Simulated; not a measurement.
# Run report: Rh, single-point calculation

System: Rh (1 atom in the cell).
Method: DFT r2SCAN, scalar-relativistic, plane waves, PAW, no spin polarisation.

The structure derives from an entry of the Crystallography Open Database. It belongs to a series of runs on one base structure; here: ratio of the length along [111] to the lengths across it x 0.5, volume and fractional coordinates fixed. Figures and captions count atoms from 1; the log counts them from 0 in places.

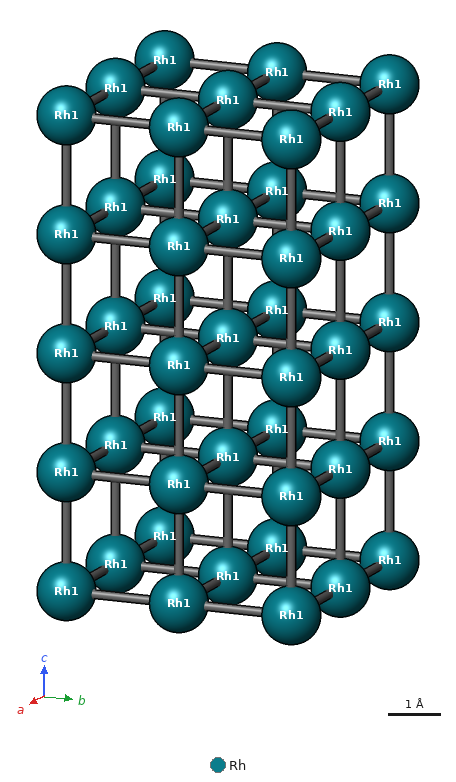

**Figure 1.** The input geometry (ball-and-stick view of the cell of the calculation, set on other vectors, repeated 2 × 2 × 4, seen slightly off an axis; atoms are numbered from 1 in the order of the input). An atom can appear more than once, as a periodic image. Near neighbours in the periodic cell (some may lie outside the picture): Rh has 6 Rh at 2.40 Å.

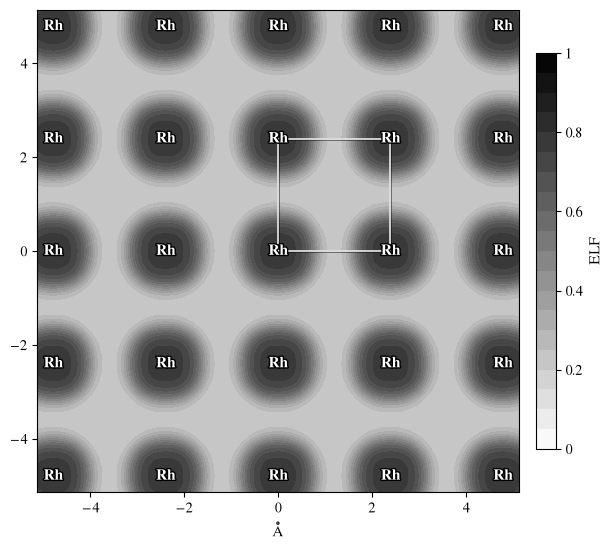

**Figure 2.** Electron localisation function on the (010) plane of the conventional cell. Atoms in the plane: Rh. Rh–Rh (2.40 Å): the ELF is about 0.25 at the midpoint (no localised pair between them). The strong features right at Rh lie inside the PAW spheres (semicore, d or f shells) and say nothing about bonding. The fields are those of the smooth PAW valence density.

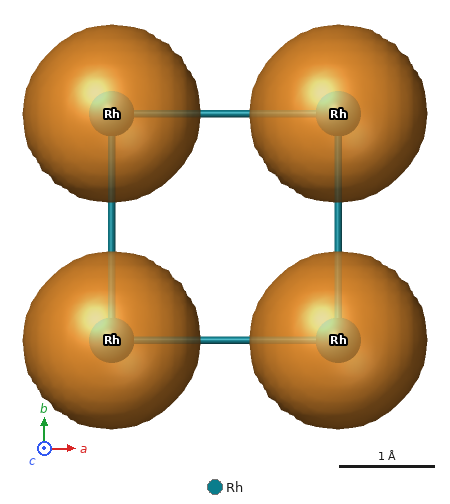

**Figure 3.** Isosurface of the valence pseudo-density at 1 e/Å³ (orange), seen along the c axis. Sticks mark near contacts. The outline is the cell set on symmetry axes. At this value the density breaks into separate islands; it holds about 75 % of the electrons treated as valence (semicore included). It is pinched off along the Rh–Rh (2.40 Å) contacts. On the grid the lowest density along these lines, outside the cores, is 0.61 e/Å³ (Rh–Rh, 2.40 Å).

The input that produced these results follows, with the program's output.

Input file:
```yaml
crystal:
  lattice:
    - [-0.7986009575, 1.597201915, 1.597201915]
    - [1.597201915, -0.7986009575, 1.597201915]
    - [1.597201915, 1.597201915, -0.7986009575]
  atoms:
    - { symbol: Rh, position: [0.0, 0.0, 0.0] }
basis:
  ecutwfc: 500
kpoints:
  mp_grid: { grid: [24, 24, 24] }
hamiltonian:
  xc: r2scan
scf:
  occupations: { method: gaussian, width: 0.15 }
output:
  forces: true
  stress: true
  eigenvalues: true
  write_density: true
  write_potential: true
  elf: true
  volumetric_format: npy
```

Run as:
```bash
dft run input.yaml --threads 1 --pin off --max-ram 2560MiB --backend cpu --events-out ev --progress --plain --runs-dir out
```

The program's output:
```
Engine: dft, aarch64-unknown-linux-gnu
Pseudopotentials: kind: paw
Pseudopotential: Rh, paw, valence charge 17, recommended cutoff 500 eV (meta_gga), Rh.paw
Functional definition: r2SCAN
  parameter k0 = 0.174
  parameter k1 = 0.065
  parameter a1 = 4.9479
  exchange = r2scan_x(k0 = k0, k1 = k1, a1 = a1)
  correlation = r2scan_c
Crystal: 1 atoms, lattice volume = 13.752 Å³
Basis set: ecut = 500 eV, 365 PW (Γ), exchange–correlation on 72×72×72 points (64 copies of the dense FFT grid, shifted against one another)
Bands: 13, of which v1, the nominal top of the filled ones, is band 9 counted from 1 (8 counted from 0)
Symmetry: 48 space group operations
Space group: Pm-3m (ITA 221), of the structure as read, at distance tolerance 2.4e-5 Å
k-points: 455 of 13824
Non-local potential: Rh, projectors of the file, l = 0: 3, l = 1: 2, l = 2: 2, l = 3: 1
PAW form: soft (Blöchl's): semilocal exchange-correlation on the pseudo side does not see the compensation charge
PAW frozen core: Rh, regenerated for the run's functional (the file was generated under x = pbe(κ = 0.804, μ = 0.2195149727645171), c = pbe(β = 0.06672455060314922))
PAW one-centre angular grid: Rh, 590 points (default); XC on 160 Gauss nodes
Initial density: superposition of atomic densities (neutral atoms: chi_scale 0, normalization atom), corrected by the library's trained network
Initial wavefunctions: pseudopotential atomic-orbital guess
Functional: x = r2scan, c = r2scan; τ floored in thin density (d = 2e-4 eV/Å³)
SCF iter   1: F=—  HF=-6414.227322 eV  |F-HF|=—  |Δ(HF+E_count)|=         —  Δρ=1.36e-2  dr2=1.27e-2  dr2_τ=1.16e-2  ethr=1.77e-3  ⟨swp⟩=5.2  Hψ=33472  notcnv=0
preconditioner: auto → none  [metal: Δε(μ)=0.006 eV  Ē_g=15.172 eV  σ=0.150 eV  W_gap=0.02  n_scr=6 (ndim 8)  ℏωp=30.0 eV  f_vac=0.000  D(μ)=1.28/eV (n_scr^D=18)  sad-step TF]
SCF iter   2: F=—  HF=-6414.250196 eV  |F-HF|=—  |Δ(HF+E_count)|=   2.29e-2  Δρ=9.09e-3  dr2=8.10e-3  dr2_τ=5.13e-4  ethr=7.46e-5  ⟨swp⟩=2.2  Hψ=10834  notcnv=0  defer=41
SCF iter   3: F=—  HF=-6414.250225 eV  |F-HF|=—  |Δ(HF+E_count)|=   2.94e-5  Δρ=4.53e-3  dr2=1.98e-3  dr2_τ=3.71e-4  ethr=4.77e-5  ⟨swp⟩=2.0  Hψ=8438  notcnv=0  defer=41
SCF iter   4: F=—  HF=-6414.249654 eV  |F-HF|=—  |Δ(HF+E_count)|=   5.72e-4  Δρ=1.19e-3  dr2=1.57e-4  dr2_τ=2.95e-5  ethr=1.16e-5  ⟨swp⟩=2.5  Hψ=8744  notcnv=0  defer=41
SCF iter   5: F=—  HF=-6414.249672 eV  |F-HF|=—  |Δ(HF+E_count)|=   1.86e-5  Δρ=2.78e-4  dr2=1.17e-5  dr2_τ=4.56e-7  ethr=9.26e-7  ⟨swp⟩=2.2  Hψ=8083  notcnv=0  defer=41
SCF iter   6: F=—  HF=-6414.249675 eV  |F-HF|=—  |Δ(HF+E_count)|=   2.66e-6  Δρ=9.93e-5  dr2=1.40e-6  dr2_τ=3.50e-8  ethr=6.90e-8  ⟨swp⟩=2.5  Hψ=8645  notcnv=0  defer=41
SCF iter   7: F=—  HF=-6414.249675 eV  |F-HF|=—  |Δ(HF+E_count)|=   8.58e-8  Δρ=2.84e-5  dr2=1.19e-7  dr2_τ=2.97e-9  ethr=8.26e-9  ⟨swp⟩=2.3  Hψ=7507  notcnv=0  defer=41
SCF iter   8: F=-6414.249675 eV  HF=-6414.249675 eV  |F-HF|=3.05e-10  |Δ(HF+E_count)|=  5.55e-11  Δρ=3.05e-6  dr2=1.36e-9  dr2_τ=3.73e-11  ethr=5.88e-10  ⟨swp⟩=8.7  Hψ=32194  notcnv=0
the search or the solves at the SCF's close seem to have found levels that the self-consistency loop had missed (the run counts 1). By its estimate they hold under 1e-12 electrons; where the run keeps them, the occupations were computed again with them
SCF 1 converged in 8 iterations: F = -6414.249675 eV  dr2 = 1.36e-9
  greatest PAW one-centre occupation: 1.001 electrons in one spin orbital (limit 2), on the Rh atom at site 0 (counted from 0), in its partial waves of l = 1
SCF converged after 8 iterations
Free energy (F): -6414.249675 eV
Harris-Foulkes:  -6414.249675 eV  (|F-HF|=3.05e-10)
Internal energy: -6414.235368 eV  (E = F + TS)
E sigma→0 (E₀):  -6414.242521 eV
Entropy (-TS):   -0.014307 eV (-14.307 meV/atom)
Fermi energy:    22.420094 eV
--- Per-component energies (eV) ---
  E_band       = -101.047480
  E_kinetic    = 578.940496
  E_local      = -1660.634874  (includes V_loc(G=0)·N_el)
  E_nonlocal   = 359.337057
  E_hartree    = 596.574508
  E_xc         = -217.748397
  E_vxc        = -315.412741  (∫ρ·V_xc dr)
  E_paw        = -3606.149085  (= ΣΔE_a)
  E_vpaw       = -277.710443  (= ΣTr[D̂ρ^β])
  E_aug_tail   = 0.000616  (compensation charges beyond the density's cutoff)
  E_vtau       = 21.284964  (kinetic-family band-sum trace: ∫τ·v_τ [+ j·A + Jᵃ·Aᵃ] dr)
  E_ewald      = -2464.185728
  E_core_change = -0.369959  (= ΣΔE_core)
  E_smearing   = -0.014307  (= −TS)
  E_closure    = 0.000000  (closes the sum)
  Σ components = -6414.249675   (vs F -6414.249675, Δ=0.00e0)
--- Forces (eV/Å), atoms counted from 1 ---
  atom   1  Rh     0.00000000    -0.00000000     0.00000000
  max |Σ_I F_I| component: 4.93e-32 eV/Å
--- Stress (GPa, compression-positive) ---
       41.288354       0.000000      -0.000000
        0.000000      41.288354       0.000000
       -0.000000      -0.000000      41.288354
  P = ⅓ Tr σ = 41.2884 GPa (412.884 kbar)
--- Band table (eV; the first three rows and the last of 455) ---
  k-point 0: bands = ["-58.8074", "-25.2351", "-25.2351", "-25.2351", "14.4900", "15.7372", "15.7372", "23.4320", "23.4320", "23.4320", "41.2231", "41.2231", "41.2231"]
  k-point 1: bands = ["-58.8046", "-25.2578", "-25.2332", "-25.2332", "14.5510", "15.7501", "15.7996", "23.3711", "23.3711", "23.4367", "40.8372", "41.3324", "41.3324"]
  k-point 2: bands = ["-58.7962", "-25.3241", "-25.2276", "-25.2276", "14.7215", "15.7883", "15.9953", "23.1958", "23.1958", "23.4504", "39.8653", "41.6512", "41.6512"]
  k-point 454: bands = ["-58.3180", "-26.1721", "-26.1721", "-26.1721", "16.4763", "16.4763", "16.4763", "25.7424", "25.7424", "32.8208", "36.9943", "36.9943", "36.9943"]
```

Key numbers:

- outcome: converged
- space group (tolerance 0.01 Å): Pm-3m (221)
- electrons treated: 17
- free energy: −6414.2497 eV
- Fermi energy: 22.420 eV
- gap on the k-point mesh: none (metallic)
- pressure: 41.29 GPa
- largest force (length of the vector): under 0.001 eV/Å
- hardware: 1 thread of Arm Neoverse V1, 24 GiB of memory available, shared host
- wall time: 16 s
- peak memory: 0.39 GiB

Remarks:

The cell is under a pressure of 41 GPa at this level, so it is not at its volume of zero pressure.
